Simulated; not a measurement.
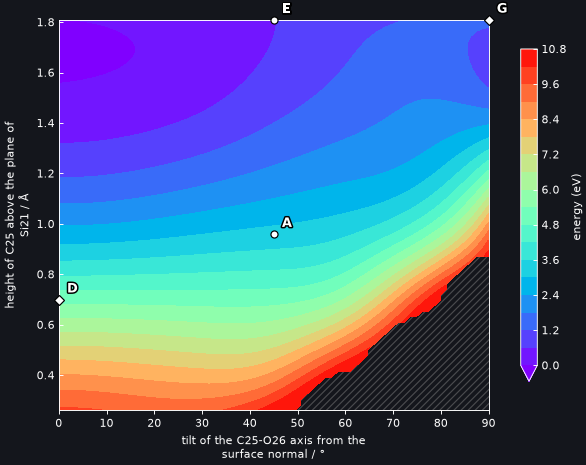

CO on a SiC(111) slab cut from the F-43m phase, its upper half relaxed before the scan (24 atoms of substrate and one adsorbate in a 2 × 2 cell). CO stands on one site of a rigid substrate while its tilt and height are varied at a fixed bond length; it sits over a hollow site, heights counted from the top plane, tilted towards the first surface vector. First axis: tilt of the C25-O26 axis from the surface normal. Second axis: height of C25 above the plane of Si21. The grid has 7 × 6 points. At 6 points there is no value (left out of the scan, as a rule where atoms come close). Points are written as (first, second). Energies: eV, counted from the lowest grid point. These are results of an electronic-structure code, DFT PBE, scalar-relativistic, plane waves, PAW, not measurements. Settings: cutoff 420 eV, k-mesh 6×6×1, gaussian smearing 0.05 eV, no spin polarisation.

In the figure: filled contours, hatched blanks where no value was computed, lettered points. Between grid points the surface is interpolated.

Is G the lowest point of the computed grid?

No. G lies 1.4 eV above the lowest grid point, which is at (0°, 1.81 Å).

Rank the lettered points by energy, lowest first.

E (0.6 eV), G (1.4 eV), A (3.2 eV), D (5.2 eV).

PAW datasets: the set soft_1.

Time and hardware: the run behind this (26 atoms in its input) needed 68 min of wall time on 2 threads of Arm Neoverse V2. The command was `dft run input.yaml --threads 2 --pin off --max-ram 6144MiB --backend cpu --events-out ev --progress --plain --runs-dir out`. The host was shared with other jobs. The program was a development build.
